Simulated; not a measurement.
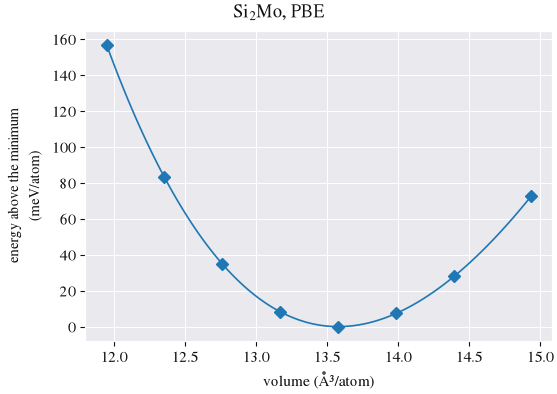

The picture above shows the energy above the minimum against volume for Si₂Mo, space group I4/mmm (No. 139).

The given structure:
```
CELL_PARAMETERS angstrom
-1.60842 1.60842 3.93651
1.60842 -1.60842 3.93651
1.60842 1.60842 -3.93651
ATOMIC_POSITIONS crystal
Si 0.33510 0.33510 0.00000
Si 0.66490 0.66490 0.00000
Mo 0.00000 0.00000 0.00000
```

Calculation: third-order Birch-Murnaghan fit to density functional energies at scaled volumes of the given relaxed cell, shape and atoms relaxed at each volume (as far as symmetry leaves them free); energies count from the fitted minimum; plane waves with PAW datasets, Γ-centred k mesh. Level: PBE, no spin polarisation.

wave cutoff 420 eV; k mesh 18×18×18; occupations Gaussian; smearing width 0.1 eV.

From this curve and the settings, what does the calculation give for the pressure at the same points?

The pressure falls from 34.56 GPa at volume 11.949 Å³/atom to −15.66 GPa at 14.936 Å³/atom, and changes sign near 13.58 Å³/atom.

```json
{"volume (Å³/atom)": "11.949", "pressure (GPa)": "34.56"}
{"volume (Å³/atom)": "12.356", "pressure (GPa)": "23.71"}
{"volume (Å³/atom)": "12.764", "pressure (GPa)": "14.49"}
{"volume (Å³/atom)": "13.171", "pressure (GPa)": "6.66"}
{"volume (Å³/atom)": "13.578", "pressure (GPa)": "0.01"}
{"volume (Å³/atom)": "13.986", "pressure (GPa)": "-5.64"}
{"volume (Å³/atom)": "14.393", "pressure (GPa)": "-10.42"}
{"volume (Å³/atom)": "14.936", "pressure (GPa)": "-15.66"}
```

Wall-clock times with 3 atoms in the input, where recorded: PBE cell relaxation, 53 s on one thread of Intel Xeon Platinum 8488C (Sapphire Rapids); PBE fixed-volume relaxation (7 runs), 70 s to 1.7 min each on one thread of AMD EPYC (Zen 3). Launch command: `dft run input.yaml --threads 1 --pin off --max-ram 2560MiB --backend cpu --events-out ev --progress --plain --runs-dir out`. This isn't a like-for-like benchmark. The hosts were shared with other jobs. The program was a development build.
